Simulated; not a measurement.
RbCdF₃

The calculation's input:

```
crystal:
  lattice:
    - [4.42498073, 0.0, 0.0]
    - [0.0, 4.42498073, 0.0]
    - [0.0, 0.0, 4.42498073]
  atoms:
    - { symbol: Rb, position: [0.0, 0.0, 0.0] }
    - { symbol: Cd, position: [0.5, 0.5, 0.5] }
    - { symbol: F, position: [0.0, 0.5, 0.5] }
    - { symbol: F, position: [0.5, 0.0, 0.5] }
    - { symbol: F, position: [0.5, 0.5, 0.0] }
basis:
  ecutwfc: 420
kpoints:
  mp_grid: { grid: [6, 6, 6] }
hamiltonian:
  xc: pbesol
scf:
  occupations: { method: gaussian, width: 0.02 }
output:
  forces: true
  stress: true
  eigenvalues: true
  write_density: true
  write_potential: true
  elf: true
  volumetric_format: npy
relax:
  adjacent_minimum: "off"
  f_tol: 0.005
  max_steps: 80
  cell: { stress_tol: 0.05 }
```

Command:

```sh
dft run input.yaml --threads 4 --pin off --max-ram 9216MiB --backend cpu --events-out ev --progress --plain --runs-dir out
```

Below, planes, directions and counts refer to the conventional cell (a = 4.41 Å, b = 4.41 Å, c = 4.41 Å, α = 90.00°, β = 90.00°, γ = 90.00°).

The fields are those of the relaxed geometry.

Space group Pm-3m; a cell that goes back to a database of computed crystals (as listed there, or changed since), not necessarily the ambient phase.

All numbers below come from DFT PBEsol, scalar-relativistic, plane waves, PAW.

What will maps of the valence pseudo-density and electron localisation function show?

Cd–F (2.21 Å): the density is about 0.44 e/Å³ at the midpoint; the ELF peaks at about 0.80 in the valence shell of F, 0.6 Å from its nucleus, and drops to about 0.10 between the two atoms: no shared electron pair shows on this line.
Rb–F (3.12 Å): ρ is about 0.06 e/Å³ halfway; the ELF is about 0 at the midpoint; a closed-shell, largely ionic contact.

Metal or insulator at this level of theory?

It is gapped, with a Kohn–Sham gap of 3.1 eV at the computed k-points (the band edges may lie off the mesh, which would make the gap smaller).

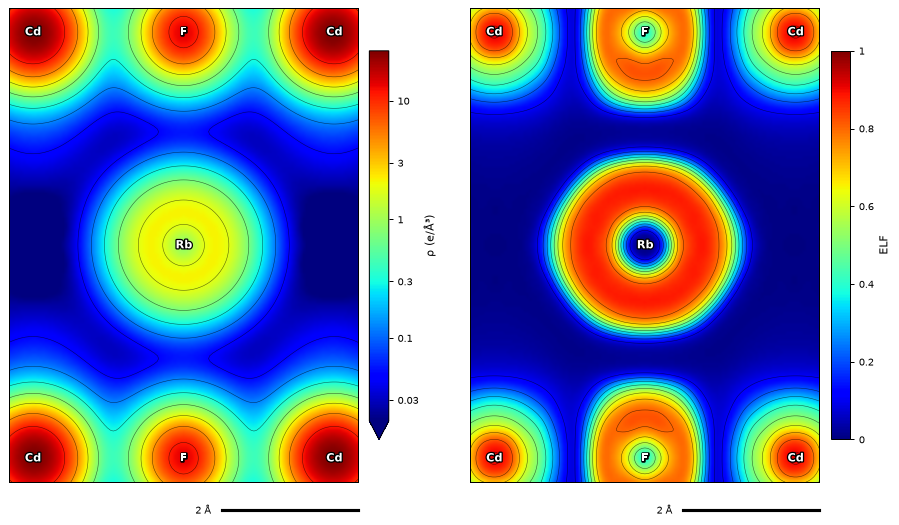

Computed valence pseudo-density and electron localisation function on the (011̄) plane of the conventional cell, in this order. 

Core electrons are frozen (PAW), and the valence fields are smoothed inside the atomic spheres.

Timing: the PBEsol cell relaxation behind this (5 atoms in its input) took 4.4 s on 4 threads (processor not recorded). The program was a development build.
